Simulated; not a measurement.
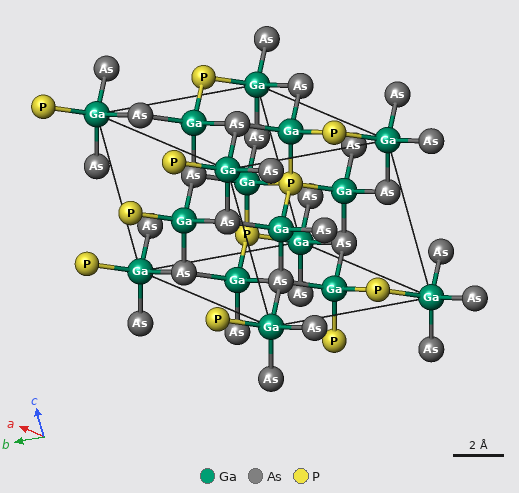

A crystal of Ga3As2P (set up in Imm2), before the relaxation. The picture is a ball-and-stick view of the cell of the calculation, seen from a free direction.

Case: 2 of 6 As sites taken by P, cell and atoms relaxed.

Method: DFT PBE, scalar-relativistic, plane waves, PAW.

Input file:
```yaml
crystal:
  lattice:
    - [-5.665763817, -2.8328819085, -2.8328819085]
    - [-2.8328819085, -5.665763817, 2.8328819085]
    - [-5.665763817, 2.8328819085, 2.8328819085]
  atoms:
    - { symbol: Ga, position: [0.1666666667, 0.6666666667, 0.5] }
    - { symbol: Ga, position: [0.8333333333, 0.3333333333, 0.5] }
    - { symbol: Ga, position: [0.5, 0.0, 0.5] }
    - { symbol: Ga, position: [0.3333333333, 0.3333333333, 0.0] }
    - { symbol: Ga, position: [1.0, 0.0, 0.0] }
    - { symbol: Ga, position: [0.6666666667, 0.6666666667, 0.0] }
    - { symbol: As, position: [0.2916666667, 0.6666666667, 0.125] }
    - { symbol: P, position: [0.9583333333, 0.3333333333, 0.125] }
    - { symbol: As, position: [0.625, 0.0, 0.125] }
    - { symbol: P, position: [0.4583333333, 0.3333333333, 0.625] }
    - { symbol: As, position: [0.125, 1.0, 0.625] }
    - { symbol: As, position: [0.7916666667, 0.6666666667, 0.625] }
basis:
  ecutwfc: 420
kpoints:
  mp_grid: { grid: [6, 6, 6] }
hamiltonian:
  xc: pbe
scf:
  occupations: { method: gaussian, width: 0.01 }
output:
  forces: true
  stress: true
  eigenvalues: true
relax:
  adjacent_minimum: "off"
  f_tol: 0.015
  max_steps: 60
  cell: { stress_tol: 0.15 }
```

Launched with:
```bash
dft run input.yaml --threads 2 --pin off --max-ram 5120MiB --backend cpu --events-out ev --progress --plain --runs-dir out
```

Q: Predict the outcome.

A: The largest moves relative to the cell, 0.066 Å, are those of Ga1, Ga2, Ga3, Ga4, Ga5 and Ga6. Ga2 goes along [−1 0 −1]. Largest moves by element: Ga 0.066 Å, As 0.008 Å, P 0.004 Å. The drawn cell changes as follows: a = c 6.939 → 6.937 Å (0.0 %), b 6.939 → 6.935 Å (−0.1 %); the volume changes by −0.1 %. Some distances before and after: Ga1–P10 2.453 → 2.389 Å, Ga2–P10 2.453 → 2.413 Å, Ga1–As11 2.453 → 2.485 Å, Ga2–As11 2.453 → 2.483 Å. Among the angles between lasting bonds that change: P8–Ga2–P10 109.5° → 112.2°, Ga2–P8–Ga4 109.5° → 112.2°, As11–Ga2–As12 109.5° → 106.8°. The space group stays Imm2 (No. 44). After 3 accepted moves (4 points after the start) the energy has fallen by 0.128 eV per cell of the calculation. The largest force component goes from 0.69 to 0.007 eV/Å. The pressure goes from 0.06 to 0.01 GPa. At 1 point the geometry stayed and the basis and grid were re-selected for the new cell (energy shift of 0.1 meV per cell of the calculation at most each time).

History of the run:

| step | E − E(0), meV/atom | largest force component, eV/Å | pressure, GPa | volume, Å³/atom | note |
| --- | --- | --- | --- | --- | --- |
| 0 | 0.00 | 0.6927 | 0.06 | 22.735 |  |
| 1 | -10.30 | 0.0796 | -0.14 | 22.751 |  |
| 2 | -10.67 | 0.0239 | 0.00 | 22.703 |  |
| 3 | -10.69 | 0.0070 | 0.01 | 22.702 |  |
| 4 | -10.68 | 0.0070 | 0.01 | 22.702 | same geometry, new basis |

The end point in the same view:

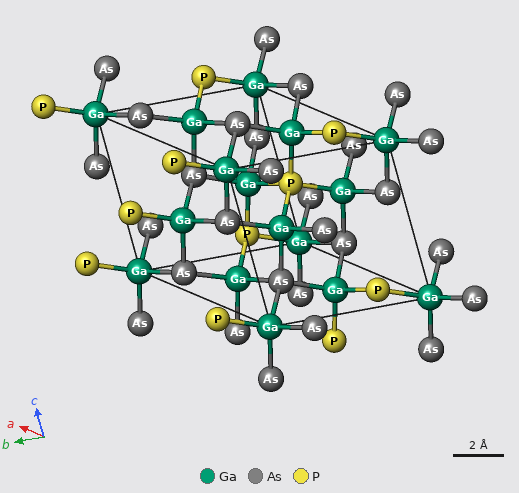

Timing: the PBE cell relaxation behind this (12 atoms in its input) took 8.9 min (wall time) on 2 threads of Arm Neoverse V1, with a peak memory of 1.5 GiB. The host was shared, so the time is rough. The program was a development build.
